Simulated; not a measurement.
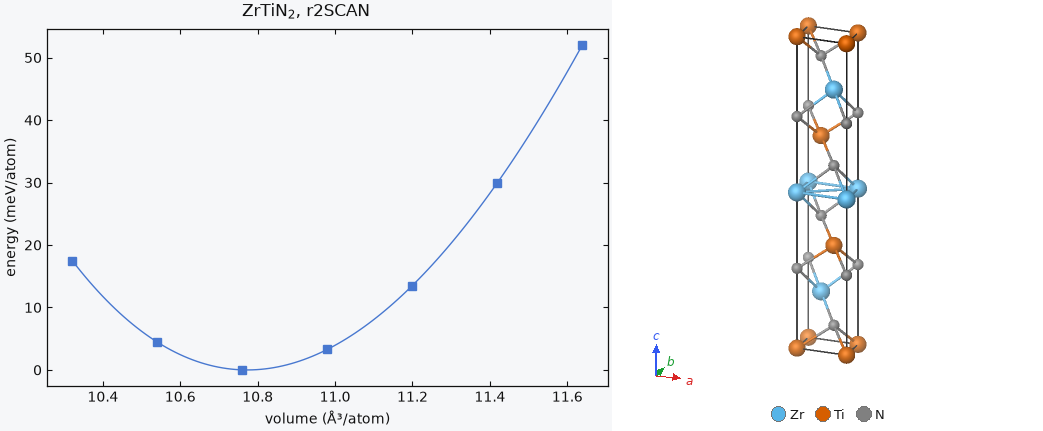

The plot gives the computed energy against volume for ZrTiN₂, space group R-3m (No. 166). The conventional cell is drawn beside the plot.

Starting cell:
```xyz
4
Lattice="1.5739 0.9087 5.1182 -1.5739 0.9087 5.1182 0.0000 -1.8174 5.1182" Properties=species:S:1:pos:R:3 pbc="T T T"
Zr    0.0000    0.0000    7.6772
Ti    0.0000    0.0000    0.0000
N     0.0000    0.0000    3.9357
N     0.0000    0.0000   11.4187
```

Calculation: all-electron LAPW DFT, no spin polarisation; energies at scaled volumes of the given cell, shape and fractions fixed, counted from the fit's minimum, third-order Birch-Murnaghan fit. Level: r2SCAN.

```json
{"setting": "k mesh", "value": "10×10×10"}
{"setting": "occupations", "value": "Fermi–Dirac"}
{"setting": "smearing width", "value": "0.05 eV"}
{"setting": "potentials", "value": "all electron LAPW, scalar relativistic"}
{"setting": "program settings", "value": "basis error eV/atom 0.002"}
```

This calculation gives: equilibrium volume 10.77 Å³/atom and bulk modulus 274 GPa.

Now the level changes from r2SCAN to LDA. How do these quantities change?

The equilibrium volume falls from 10.77 to 10.34 Å³/atom (−4.0 %) and the bulk modulus rises from 274 to 297 GPa (+8.4 %).

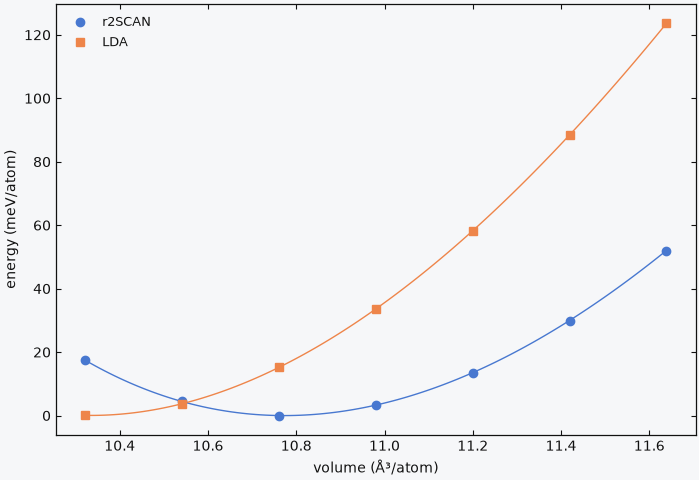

The two results together.

For r2SCAN, limits of the calculation: the atomic fractions, and in a volume scan the shape, are frozen while scaling, which makes layered, chain and framework solids too stiff.

For LDA, limits of the calculation: the fit and the printed pressures may not fully agree, or the minimum may lie near the end of the range; the atomic fractions, and in a volume scan the shape, are frozen while scaling, which makes layered, chain and framework solids too stiff.

V0 and the bulk modulus come from third-order Birch–Murnaghan fits.

Wall-clock times with 4 atoms in the input: LDA equation of state, 3.8 min; r2SCAN equation of state, 4.1 min. They ran on 2 threads of Arm Neoverse V2. Each time covers all that its run computed. The hosts were shared, so the times are rough. The program was a development build.
